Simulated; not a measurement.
System: RbFe₂As₂, space group I4/mmm (No. 139).

The given structure:
```xyz
5
Lattice="-1.8191 1.8191 7.7113 1.8191 -1.8191 7.7113 1.8191 1.8191 -7.7113" Properties=species:S:1:pos:R:3 pbc="T T T"
Rb    0.0000    0.0000    0.0000
Fe    0.0000    1.8191    3.8557
Fe    1.8191    0.0000    3.8557
As    0.0000    0.0000    5.3906
As    0.0000    0.0000   10.0320
```

Method: fixed-spin-moment curve at fixed atoms: the total collinear moment of the cell is held, energies count from the lowest point of the curve, pressure is positive in compression; plane-wave DFT of a periodic cell. Level: PBE, collinear spin.

- cell charge: 0 e
- exact exchange fraction: 0
- potentials: PAW default
- wave cutoff: 420 eV
- k mesh: 14x14x14
- k shift: none
- occupation rule: Gaussian
- occupation width: 0.1 eV

What does the calculation give for the energy above the lowest and pressure against held cell moment? The held cell moment takes the values 0.00, 1.25, 2.50, 3.75, 5.00 μB.

The energy above the lowest is 43 meV/atom at held cell moment 0.00 μB and 122 meV/atom at 5.00 μB; the lowest computed point is at held cell moment 2.50 μB (0 meV/atom), and no other minimum shows. The pressure rises from −1.539 GPa at held cell moment 0.00 μB to 5.700 GPa at 5.00 μB, and changes sign near 2.2 μB.

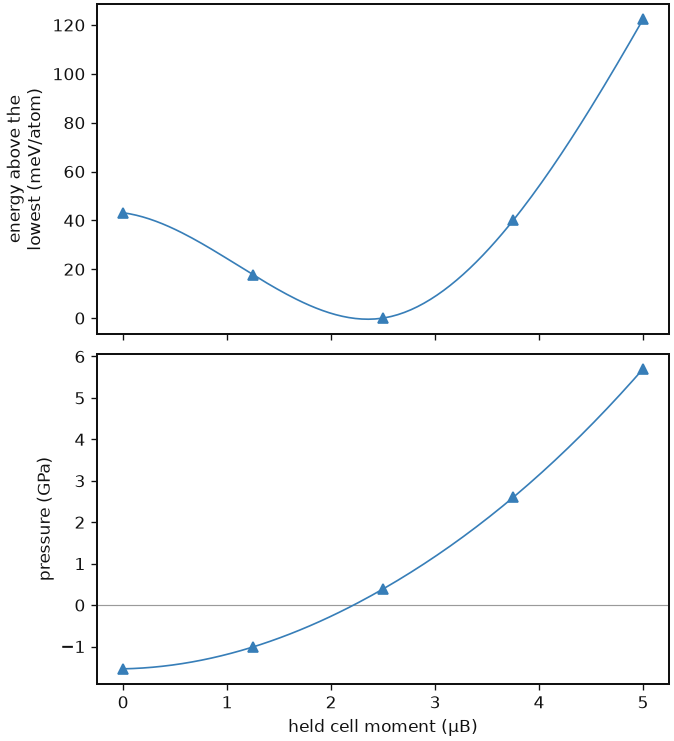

Limits of the calculation: one run started without moments.

Run times: 5 timed runs behind this (PBE single point; inputs of 5 atoms) needed 1.8 to 3.8 min of wall time each (median 3.6 min), on one thread of Arm Neoverse V1. Launch command: `dft run input.yaml --threads 1 --pin off --max-ram 2560MiB --backend cpu --events-out ev --progress --plain --runs-dir out`. The hosts were shared, so the times are rough. The program was a development build.
